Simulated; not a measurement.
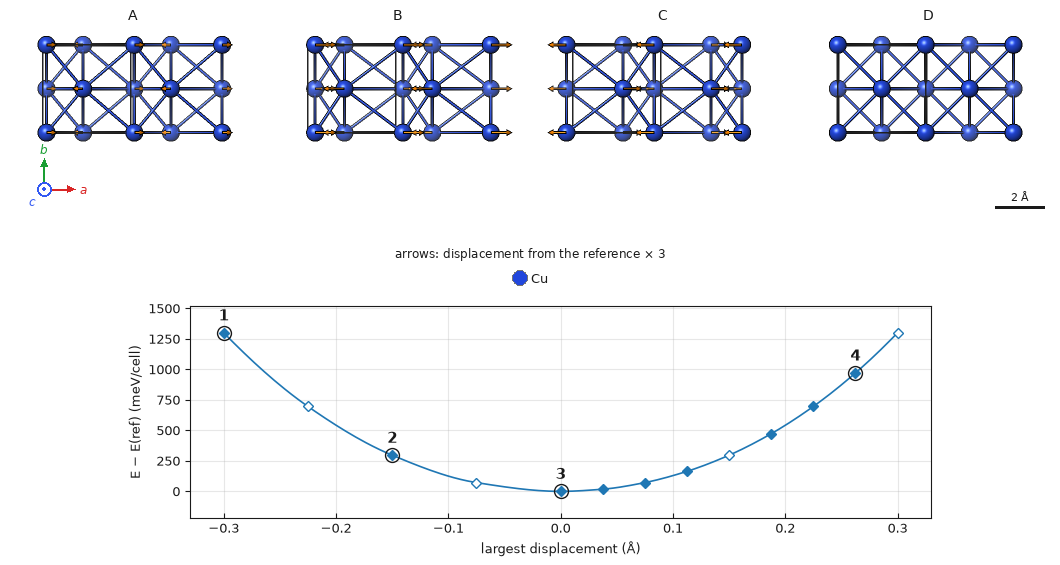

Solid Cu (Fm-3m): a normal mode of wave vector (0, 1/2, 1/2) of the primitive cell, folded into a doubled cell, is frozen in with the cell fixed, the amplitude being the largest displacement of an atom. The frames are shuffled; the numbered points of the plot belong to them. Hollow markers are points alike by symmetry, not computed again. A ball-and-stick model of the conventional cell (2 times the calculation's cell), repeated 2 × 1 × 1 with one cell outlined, seen along the c axis. Orange arrows: displacements from the reference. Lengths and directions refer to the drawn axes.

All numbers below come from DFT PBEsol, scalar-relativistic, plane waves, PAW. Settings: plane-wave cutoff 420 eV; k-point mesh 18 × 18 × 14; occupations gaussian; smearing width 0.15 eV; no spin polarisation. Energies (free energies at the smearing named) are counted from the cell as listed in its source, which wasn't relaxed.

**Which frame belongs to which numbered point?**

Point 1 is frame B (the amplitude −0.30 Å, 1300 meV/cell); 2 is frame A (the amplitude −0.15 Å, 297 meV/cell); 3 is frame D (the amplitude 0.00 Å, 0 meV/cell); 4 is frame C (the amplitude 0.2625 Å, 971 meV/cell). The harmonic wavenumber of the mode is 233 cm⁻¹, a stable vibration. The lowest computed point lies at the amplitude 0.00 Å (0 meV/cell). The end points stand at 1300 meV/cell (−0.30 Å) and 1300 meV/cell (0.30 Å). The well is symmetric. At the highest point the shortest interatomic distance is 2.17 Å, against 2.56 Å in the reference. The distortion takes the space group from Fm-3m to P4/nmm.

Wall-clock times, where recorded: PBEsol single point (9 runs, 2 atoms), 2.1 to 3 s each; PBEsol phonon run, 14 s. They ran on 2 threads of AMD EPYC 9R45 (Zen 5). Launch command: `dft run input.yaml --threads 2 --pin off --max-ram 5120MiB --backend cpu --events-out ev --progress --plain --runs-dir out`. The times give a sense of scale, and aren't a controlled comparison. The hosts were shared with other jobs. The program was a development build.
